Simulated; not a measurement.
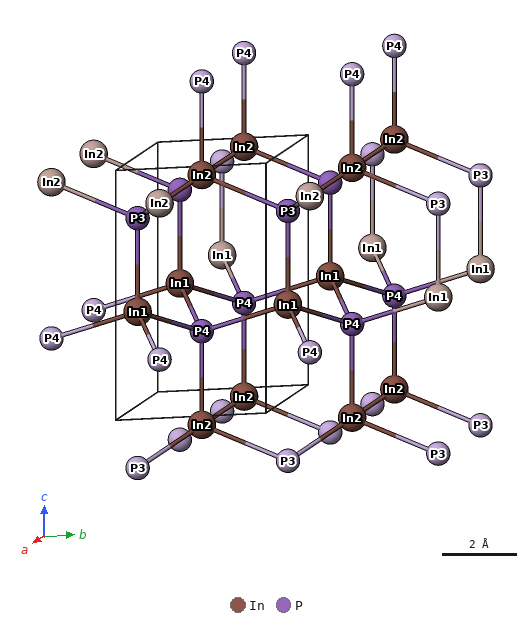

The input geometry of run A (ball-and-stick view of the cell of the calculation, repeated 2 × 2 × 1, seen slightly off an axis; neighbours outside the cell are drawn fainter; atoms are numbered from 1 in the order of the input).

**Two runs on InP**

System: InP (P6₃mc, 4 atoms in the cell).
Method of run A: DFT r2SCAN, scalar-relativistic, plane waves, PAW, no spin polarisation.

The structure derives from a Materials Project entry. Text and figures count atoms from 1; the logs count them from 0 in places.

The input, run A:
```yaml
crystal:
  lattice:
    - [4.2117031291, 0.0, 0.0]
    - [-2.1058515645, 3.6474419031, 0.0]
    - [0.0, 0.0, 6.9117693603]
  atoms:
    - { symbol: In, position: [0.6666666667, 0.3333333333, 0.5002296679] }
    - { symbol: In, position: [0.3333333333, 0.6666666667, 0.0002296679] }
    - { symbol: P, position: [0.6666666667, 0.3333333333, 0.8747713321] }
    - { symbol: P, position: [0.3333333333, 0.6666666667, 0.3747713321] }
basis:
  ecutwfc: 500
kpoints:
  mp_grid: { grid: [6, 6, 4] }
hamiltonian:
  xc: r2scan
scf:
  occupations: { method: gaussian, width: 0.02 }
output:
  forces: true
  stress: true
  eigenvalues: true
relax:
  adjacent_minimum: "off"
  f_tol: 0.01
  max_steps: 30
  cell: { stress_tol: 0.1, fix: [volume] }
```

Launched with:
```bash
dft run input.yaml --threads 1 --pin off --max-ram 2560MiB --backend cpu --events-out ev --progress --plain --runs-dir out
```

Hardware: 1 thread of Intel Xeon @ 2.50GHz (Skylake/Cascade Lake), 12 GiB of memory available, shared host.

Output, shortened to warnings, some set-up lines, iterations and results (run A):
```
Basis set: ecut = 500 eV, 2743 PW (Γ), exchange–correlation on 128×128×216 points (64 copies of the dense FFT grid, shifted against one another)
Symmetry: 12 space group operations
k-points: 21 of 144 (time reversal used)
Initial density: superposition of atomic densities (neutral atoms: chi_scale 0, normalization atom), corrected by the library's trained network
[...]
SCF iter   1: F=—  HF=-12743.418990 eV  |F-HF|=—  |Δ(HF+E_count)|=         —  Δρ=6.71e-3  dr2=3.52e-2  dr2_τ=1.87e-2  ethr=1.77e-3  ⟨swp⟩=6.9  Hψ=2552  notcnv=0
SCF iter   2: F=—  HF=-12743.429319 eV  |F-HF|=—  |Δ(HF+E_count)|=   1.03e-2  Δρ=2.48e-3  dr2=4.06e-3  dr2_τ=2.03e-4  ethr=9.78e-5  ⟨swp⟩=3.0  Hψ=1170  notcnv=0
SCF iter   3: F=—  HF=-12743.429636 eV  |F-HF|=—  |Δ(HF+E_count)|=   3.16e-4  Δρ=9.03e-4  dr2=6.84e-4  dr2_τ=1.38e-5  ethr=1.13e-5  ⟨swp⟩=2.4  Hψ=713  notcnv=0
SCF iter   4: F=—  HF=-12743.429796 eV  |F-HF|=—  |Δ(HF+E_count)|=   1.60e-4  Δρ=1.17e-4  dr2=1.97e-5  dr2_τ=5.18e-7  ethr=1.90e-6  ⟨swp⟩=2.6  Hψ=847  notcnv=0
SCF iter   5: F=—  HF=-12743.429802 eV  |F-HF|=—  |Δ(HF+E_count)|=   5.93e-6  Δρ=3.03e-5  dr2=7.76e-7  dr2_τ=1.70e-8  ethr=5.46e-8  ⟨swp⟩=2.0  Hψ=840  notcnv=0
SCF iter   6: F=-12743.429802 eV  HF=-12743.429802 eV  |F-HF|=2.36e-10  |Δ(HF+E_count)|=   4.91e-8  Δρ=6.04e-6  dr2=5.44e-8  dr2_τ=2.98e-9  ethr=2.78e-10  ⟨swp⟩=7.7  Hψ=2363  …
SCF 1 converged in 6 iterations: F = -12743.429802 eV  dr2 = 5.44e-8
relax step   1: F+E_penalty+E_count = -12743.42980196 eV  Δ(F+E_penalty+E_count) = +0.000e0 eV  max|allowed force component| = 7.104e-3 eV/Å  Δτ_max = 0.0000 Å  P = -1.909 …
SCF iter   1: F=—  HF=-12743.429801 eV  |F-HF|=—  |Δ(HF+E_count)|=         —  Δρ=6.23e-6  dr2=5.39e-8  dr2_τ=2.21e-9  ethr=3.55e-7  ⟨swp⟩=3.3  Hψ=3946  notcnv=0
SCF iter   2: F=—  HF=-12743.429802 eV  |F-HF|=—  |Δ(HF+E_count)|=   1.23e-6  Δρ=3.25e-6  dr2=1.57e-8  dr2_τ=1.03e-9  ethr=1.50e-10  ⟨swp⟩=3.5  Hψ=972  notcnv=0
SCF iter   3: F=—  HF=-12743.429802 eV  |F-HF|=—  |Δ(HF+E_count)|=   8.59e-9  Δρ=1.18e-6  dr2=2.12e-9  dr2_τ=6.17e-11  ethr=4.36e-11  ⟨swp⟩=2.1  Hψ=572  notcnv=0
SCF iter   4: F=-12743.429802 eV  HF=-12743.429802 eV  |F-HF|=3.46e-11  |Δ(HF+E_count)|=   1.53e-9  Δρ=1.84e-7  dr2=5.94e-11  dr2_τ=3.26e-12  ethr=1.00e-12  ⟨swp⟩=4.8  …
SCF 2 converged in 4 iterations: F = -12743.429802 eV  dr2 = 5.94e-11
relax step   2: F+E_penalty+E_count = -12743.42980198 eV  Δ(F+E_penalty+E_count) = -1.542e-8 eV  max|allowed force component| = 7.118e-3 eV/Å  Δτ_max = 0.0000 Å  P = -1.909 …
basis re-selected at this cell: Δ(F+E_penalty+E_count) = -1.542e-8 eV, ΔP = +0.000 GPa vs the last step (what re-selecting the basis moved, of the pressure what is left beyond the Pulay correction that the steps carried, after the strain that the cell walked since its last selection, with what the …
SCF converged after 4 iterations
Free energy (F): -12743.429802 eV
Harris-Foulkes:  -12743.429802 eV  (|F-HF|=3.46e-11)
Internal energy: -12743.429802 eV  (E = F + TS)
E sigma→0 (E₀):  -12743.429802 eV
Fermi energy:    6.664285 eV
--- Per-component energies (eV) ---
  E_band       = -142.781082
  E_kinetic    = 623.545193
  E_local      = -2868.210572  (includes V_loc(G=0)·N_el)
  E_nonlocal   = 802.856525
  E_hartree    = 1132.072954
  E_xc         = -516.614455
  E_vxc        = -340.533911  (∫ρ·V_xc dr)
  E_paw        = -9522.821493  (= ΣΔE_a)
  E_vpaw       = -644.958257  (= ΣTr[D̂ρ^β])
  E_aug_tail   = 0.000016  (compensation charges beyond the density's cutoff)
  E_vtau       = 20.373814  (kinetic-family band-sum trace: ∫τ·v_τ [+ j·A + Jᵃ·Aᵃ] dr)
  E_ewald      = -2396.007377
  E_core_change = 1.749407  (= ΣΔE_core)
  E_smearing   = -0.000000  (= −TS)
  E_closure    = 0.000000  (closes the sum)
  Σ components = -12743.429802   (vs F -12743.429802, Δ=0.00e0)
--- Forces (eV/Å), atoms counted from 1 ---
  atom   1  In     0.00000000     0.00000000    -0.00711637
  atom   2  In    -0.00000000     0.00000000    -0.00711637
  atom   3  P     -0.00000000     0.00000000     0.00711947
  atom   4  P      0.00000000     0.00000000     0.00711947
  max |Σ_I F_I| component: 6.20e-6 eV/Å
--- Stress (GPa, compression-positive) ---
       -1.902264       0.000000       0.000000
       -0.000000      -1.902264      -0.000000
        0.000000      -0.000000      -1.921229
  P = ⅓ Tr σ = -1.9086 GPa (-19.086 kbar)
--- Relaxed structure (1 steps of the walk, 1 accepted, 1 SCFs on fresh bases) ---
  F+E_penalty+E_count = -12743.42980198 eV   max|allowed force component| = 7.118e-3 eV/Å   (the final SCF, on the basis selected at the relaxed cell)
  cell:  # Å, volume = 106.1782 Å³
    - [4.211703129158305, -2.8867536831897473e-11, 0.0]
    - [-2.1058515645541527, 3.6474419030639393, 0.0]
    - [0.0, 0.0, 6.9117693603]
  atoms:
    - { symbol: In, position: [0.6666666666666665, 0.33333333333333337, 0.5002296679000001] }
[...]
```

The input of run B differs as follows (lines with − go, lines with + come):
```diff
+  pseudopotentials: { kind: paw_fr }
+magnetization:
+  noncollinear: true
+  spin_orbit: true
```

How does run B compare with run A?

Spin–orbit coupling is switched on. The total energies belong to different models, so their difference says nothing on which is more stable or more accurate. The SCF takes 12 iterations over all geometry steps against 10. On the same kind of shared host run B took about 4.3 times as long. The two runs start from different initial densities, which also moves the count.

Output, shortened to warnings, some set-up lines, iterations and results (run B):
```
Basis set: ecut = 500 eV, 2743 PW (Γ), exchange–correlation on 128×128×216 points (64 copies of the dense FFT grid, shifted against one another)
Symmetry: 12 space group operations + 12 with time reversal
k-points: 21 of 144 (time reversal used)
Initial density: superposition of atomic densities (chi_scale 0.1, normalization cell, long waves kept (reshape's long-wave potential 0.00 eV rms))
[...]
SCF iter   1: F=—  HF=-12723.875349 eV  |F-HF|=—  |Δ(HF+E_count)|=         —  Δρ=3.47e-2  dr2=1.60e0  dr2_τ=7.51e-3  dr2_m=0.00e0 (ungated)  ethr=3.10e-3  |M|=0.00e0 …
SCF iter   2: F=—  HF=-12723.732657 eV  |F-HF|=—  |Δ(HF+E_count)|=   1.43e-1  Δρ=2.53e-2  dr2=7.46e-1  dr2_τ=8.66e-4  dr2_m=0.00e0 (ungated)  ethr=3.10e-3  |M|=0.00e0 …
SCF iter   3: F=—  HF=-12723.705118 eV  |F-HF|=—  |Δ(HF+E_count)|=   2.75e-2  Δρ=4.80e-3  dr2=2.68e-2  dr2_τ=1.38e-4  dr2_m=0.00e0 (ungated)  ethr=2.07e-3  |M|=0.00e0 …
SCF iter   4: F=—  HF=-12723.708523 eV  |F-HF|=—  |Δ(HF+E_count)|=   3.41e-3  Δρ=1.12e-3  dr2=1.25e-3  dr2_τ=7.11e-6  dr2_m=0.00e0 (ungated)  ethr=7.46e-5  |M|=0.00e0 …
SCF iter   5: F=—  HF=-12723.708937 eV  |F-HF|=—  |Δ(HF+E_count)|=   4.15e-4  Δρ=3.27e-4  dr2=1.45e-4  dr2_τ=1.52e-6  dr2_m=0.00e0 (ungated)  ethr=3.47e-6  |M|=0.00e0 …
[... 6 lines ...]
SCF iter   2: F=—  HF=-12723.708982 eV  |F-HF|=—  |Δ(HF+E_count)|=   5.98e-5  Δρ=2.25e-6  dr2=5.85e-9  dr2_τ=6.46e-11  dr2_m=0.00e0 (ungated)  ethr=1.56e-11  |M|=0.00e0 …
SCF iter   3: F=—  HF=-12723.708982 eV  |F-HF|=—  |Δ(HF+E_count)|=  6.00e-11  Δρ=1.64e-6  dr2=3.27e-9  dr2_τ=4.52e-12  dr2_m=0.00e0 (ungated)  ethr=1.56e-11  |M|=0.00e0 …
SCF iter   4: F=-12723.708982 eV  HF=-12723.708982 eV  |F-HF|=6.18e-11  |Δ(HF+E_count)|=  8.39e-10  Δρ=2.68e-7  dr2=9.85e-11  dr2_τ=7.68e-13  dr2_m=0.00e0 (ungated)  …
SCF 2 converged in 4 iterations: F = -12723.708982 eV  dr2 = 9.85e-11
relax step   2: F+E_penalty+E_count = -12723.70898159 eV  Δ(F+E_penalty+E_count) = -1.975e-9 eV  max|allowed force component| = 7.217e-3 eV/Å  Δτ_max = 0.0000 Å  P = -1.972 …
basis re-selected at this cell: Δ(F+E_penalty+E_count) = -1.975e-9 eV, ΔP = +0.000 GPa vs the last step (what re-selecting the basis moved, of the pressure what is left beyond the Pulay correction that the steps carried, after the strain that the cell walked since its last selection, with what the …
SCF converged after 4 iterations
Magnetization: |M| = 0.0000 μB,  M = (+0.0000, +0.0000, +0.0000) μB
Absolute magnetization: 0.0000 μB (∫|m|)
  site 0: m = (+0.0000, +0.0000, +0.0000) μB, |m| = 0.0000 μB  (R = 1.06 Å)
  site 1: m = (+0.0000, +0.0000, +0.0000) μB, |m| = 0.0000 μB  (R = 1.06 Å)
  site 2: m = (+0.0000, +0.0000, +0.0000) μB, |m| = 0.0000 μB  (R = 1.06 Å)
  site 3: m = (+0.0000, +0.0000, +0.0000) μB, |m| = 0.0000 μB  (R = 1.06 Å)
Free energy (F): -12723.708982 eV
Harris-Foulkes:  -12723.708982 eV  (|F-HF|=6.18e-11)
Internal energy: -12723.708982 eV  (E = F + TS)
E sigma→0 (E₀):  -12723.708982 eV
Fermi energy:    6.677601 eV
--- Per-component energies (eV) ---
  E_band       = -142.652136
  E_kinetic    = 623.645681
  E_local      = -2867.680937  (includes V_loc(G=0)·N_el)
  E_nonlocal   = 802.926621
  E_hartree    = 1131.893453
  E_xc         = -516.753717
  E_vxc        = -340.620948  (∫ρ·V_xc dr)
  E_paw        = -9503.499895  (= ΣΔE_a)
  E_vpaw       = -645.099527  (= ΣTr[D̂ρ^β])
  E_aug_tail   = 0.000016  (compensation charges beyond the density's cutoff)
  E_vtau       = 20.390121  (kinetic-family band-sum trace: ∫τ·v_τ [+ j·A + Jᵃ·Aᵃ] dr)
  E_ewald      = -2396.007377
  E_core_change = 1.767174  (= ΣΔE_core)
  E_smearing   = -0.000000  (= −TS)
  E_closure    = 0.000000  (closes the sum)
  Σ components = -12723.708982   (vs F -12723.708982, Δ=0.00e0)
--- Forces (eV/Å), atoms counted from 1 ---
  atom   1  In     0.00000000    -0.00000000    -0.00721588
  atom   2  In     0.00000000     0.00000000    -0.00721588
  atom   3  P     -0.00000000    -0.00000000     0.00721825
  atom   4  P      0.00000000     0.00000000     0.00721825
  max |Σ_I F_I| component: 4.73e-6 eV/Å
--- Stress (GPa, compression-positive) ---
       -1.966533       0.000000       0.000000
        0.000000      -1.966533      -0.000000
        0.000000      -0.000000      -1.982315
  P = ⅓ Tr σ = -1.9718 GPa (-19.718 kbar)
--- Relaxed structure (1 steps of the walk, 1 accepted, 1 SCFs on fresh bases) ---
[...]
```

The two runs side by side:

```tsv
quantity	run A	run B
outcome	converged	converged
free energy per atom (eV)	−3185.8575	−3180.9272
gap on the mesh (eV)	0.92	0.89
pressure (GPa)	−1.91	−1.97
largest force (eV/Å)	0.007	0.007
SCF iterations	10	12
irreducible k-points	21	21
net moment of the cell (μB)	–	0.00
absolute moment of the cell (μB)	–	0.00
wall time (shared host)	35 s	2.5 min
```
